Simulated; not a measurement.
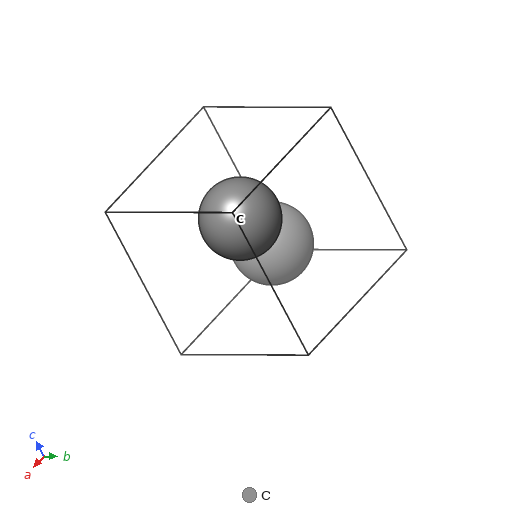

System: C, space group R-3m (No. 166). The picture shows the cell.

Starting cell:
```yaml
crystal:
  lattice:
    - [1.22803, 0.70900, 3.34701]
    - [-1.22803, 0.70900, 3.34701]
    - [0.00000, -1.41800, 3.34701]
  atoms:
    - { symbol: C, position: [0.16400, 0.16400, 0.16400] }
    - { symbol: C, position: [0.83600, 0.83600, 0.83600] }
```

How it was computed, with an electronic-structure code: deformation of a crystal at fixed volume, lengths along the axis scaled against those across it, fractional coordinates fixed, by plane-wave density functional theory with PAW datasets, free energies less that of the undisturbed cell, pressure positive in compression; scalar-relativistic. Level: PBEsol, no spin polarisation.

- wave cutoff: 420 eV
- k mesh: 15×15×15
- occupations: Gaussian
- smearing width: 0.05 eV
- k shift: (0, 0, 0) (mesh steps)
- start: as given
- path: axial
- axis direction: (0, 0, 1) (Cartesian unit vector)

What does the calculation give for the energy change and pressure against relative axial ratio? The relative axial ratio takes the values 0.80, 0.85, 0.92, 0.96, 1.00, 1.05, 1.10, 1.20, 1.30.

The energy change is 371 meV/atom at relative axial ratio 0.80 and 623 meV/atom at 1.30; the lowest computed point is at relative axial ratio 1.00 (0 meV/atom), and no other minimum shows. The pressure rises from −48 GPa at relative axial ratio 0.80 to 90 GPa at 1.30, and changes sign near 1.00.

| axial ratio relative to the start | energy change (meV/atom) | pressure (GPa) |
| --- | --- | --- |
| 0.80 | 371 | −48 |
| 0.85 | 200 | −37 |
| 0.92 | 53 | −20 |
| 0.96 | 13 | −10 |
| 1.00 | 0 | 1 |
| 1.05 | 21 | 15 |
| 1.10 | 78 | 30 |
| 1.20 | 292 | 60 |
| 1.30 | 623 | 90 |

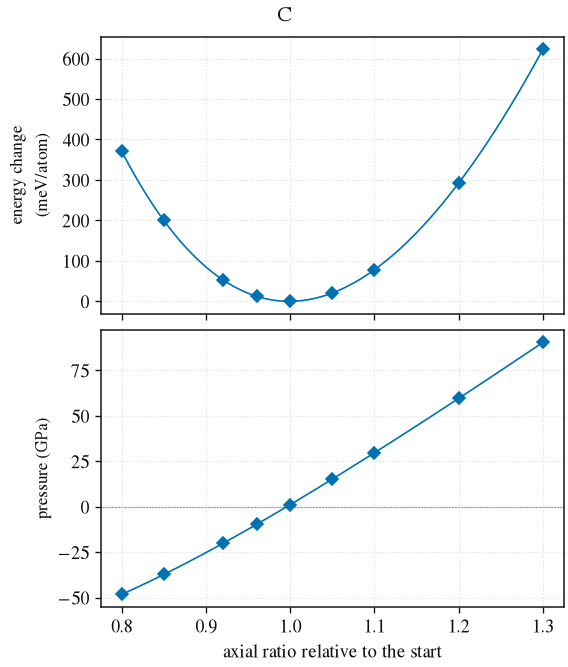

Limits of the calculation: odd k mesh can miss points on the zone edge; reference crystal is not relaxed; the atomic fractions, and in a volume scan the shape, are frozen while scaling, which makes layered, chain and framework solids too stiff.

Cost: 9 of the runs behind this (PBEsol single point; inputs of 2 atoms) took 2.3 to 3.5 s of wall time each (median 2.6 s), on one thread (processor not recorded). The program was a development build.
